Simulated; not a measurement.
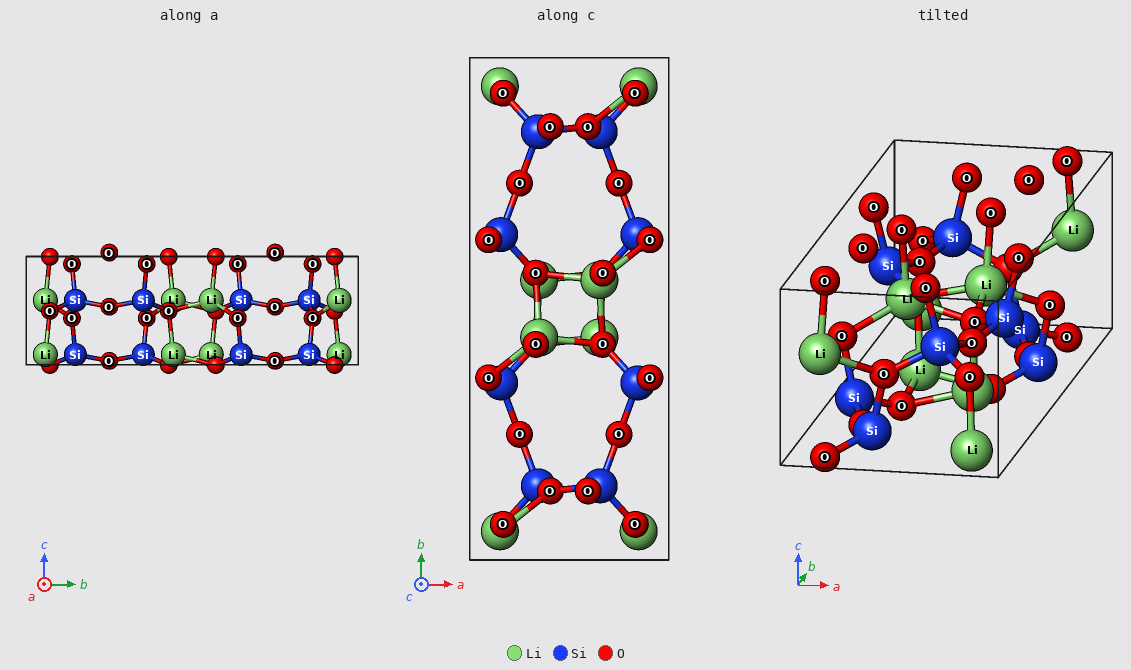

Structure drawing (ball-and-stick), viewed along the a axis, along the c axis and slightly off an axis. The parallelepiped is the conventional unit cell.

Cell constants: a = 5.79 Å, b = 14.61 Å, c = 4.77 Å, α = 90.00°, β = 90.00°, γ = 90.00°.

The composition is Li₂Si₂O₅.

What kind of lattice is this?

Answer. Base-centred orthorhombic.

What lies around Li?

Answer. Each Li has four O in a distorted tetrahedral arrangement at about 1.9 to 2.0 Å.

To which atoms is each Si bonded?

Answer. Each Si has four O in a tetrahedral arrangement at about 1.6 to 1.7 Å.

In how many dimensions do the bonds extend?

Answer. With all bonds counted the structure is a three-dimensional framework. Leaving out the bonds to Li, what remains is Si2O5 layers parallel to (010).

The structure comes from a structure listed in the Materials Project. Earlier steps of the study may have refined or changed the cell and positions. It was run through an electronic-structure code as a DFT input.

Cost: the run behind this (18 atoms in its input) took 1.7 min of wall time on one thread of Arm Neoverse V1. Command: `dft run input.yaml --threads 1 --pin off --max-ram 2560MiB --backend cpu --events-out ev --progress --plain --runs-dir out`. The host was shared, and the program was a development build.
